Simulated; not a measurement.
```
Co
1.0
     1.41127    1.37182   -1.37438
    -1.41457    1.39291    1.39216
     1.44298   -1.37513    1.40278
Co
1
Cartesian
  0.0000 0.0000 0.0000
```

Space group P-1; a cell that goes back to a database of computed crystals (as listed there, or changed since), not necessarily the ambient phase; computed pressure about −10 GPa in this cell; the program warned that no starting moments were given; spin-polarised, but the moments vanished.

All numbers below come from Kohn-Sham DFT of a periodic cell, PBE, built-in PAW.

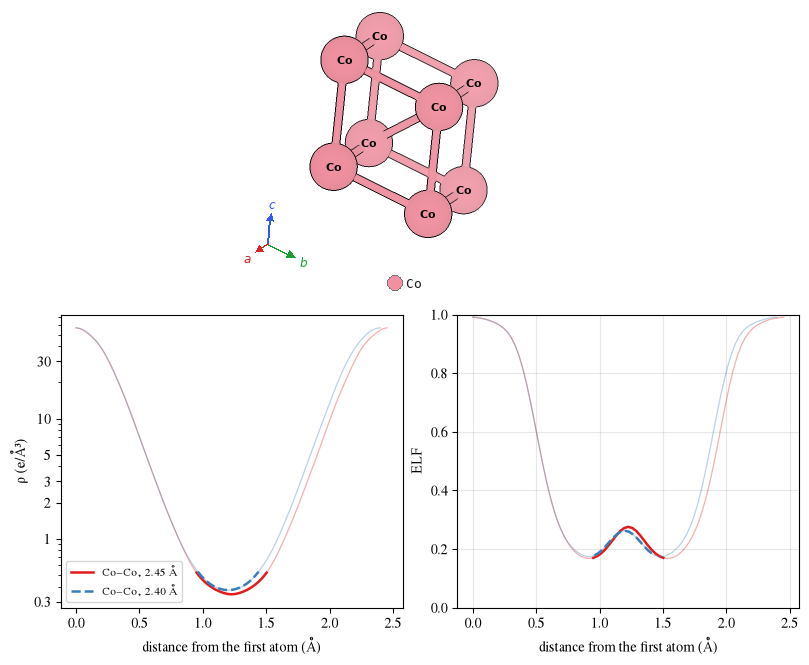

Co. Valence pseudo-density and electron localisation function along straight lines between neighbouring atoms. Thin, pale parts lie inside the atomic spheres. The structure is drawn too.

In a PAW calculation such maps are meaningful between the atoms, not at the nuclei.

> What can be read from the curves?

Co–Co (2.45 Å): the density is about 0.34 e/Å³ at the midpoint; the ELF is about 0.30 at the midpoint: no localised pair shows between them.
Co–Co (2.40 Å): ρ is about 0.37 e/Å³ halfway; the ELF is about 0.25 at the midpoint; no localised pair shows between them.

Run time: the PBE single point behind this took 4.8 s of wall time on 2 threads of Arm Neoverse V2, with a peak memory of 0.41 GiB. Launch command: `dft run input.yaml --threads 2 --pin off --max-ram 5632MiB --backend cpu --events-out ev --progress --plain --runs-dir out`. The host was shared with other jobs. The program was a development build.
